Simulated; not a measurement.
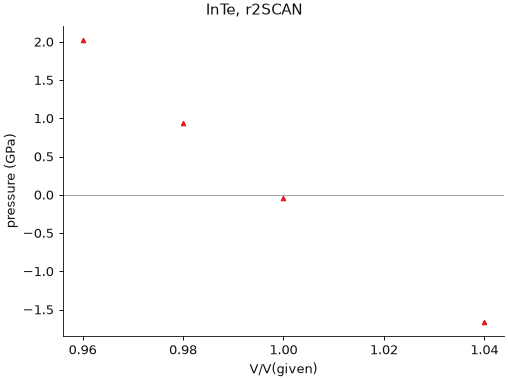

The figure shows the pressure against V/V(given) for InTe, space group Fm-3m (No. 225).

Cell as given: a = 4.412 Å, b = 4.412 Å, c = 4.412 Å, α = 60.00°, β = 60.00°, γ = 60.00°; 2 atoms.

How it was computed, with an electronic-structure code: periodic Kohn-Sham DFT of a crystal at fixed atoms, scaled to the stated factor times the given cell; pressure positive in compression. Level: r2SCAN.

```json
{"setting": "method", "value": "all-electron LAPW"}
{"setting": "relativity", "value": "scalar"}
{"setting": "k mesh", "value": "9×9×9"}
{"setting": "occupations", "value": "Fermi–Dirac"}
{"setting": "smearing width", "value": "0.08 eV"}
{"setting": "basis error target", "value": "0.25 (meV/atom)"}
{"setting": "nucleus", "value": "Gaussian"}
```

V(given) is 30.37 Å³/atom.

The point at V/V(given) 1.02 is left out of the plot. What does the calculation give there?

| V/V(given) | pressure (GPa) |
| --- | --- |
| 1.02 | −0.900 |

Caveats: no spin-orbit coupling on heavy atoms.

Cost: 5 timed runs behind this (inputs of 2 atoms) took 22 to 33 s of wall time each (median 24 s), on one thread (processor not recorded). The program was a development build.
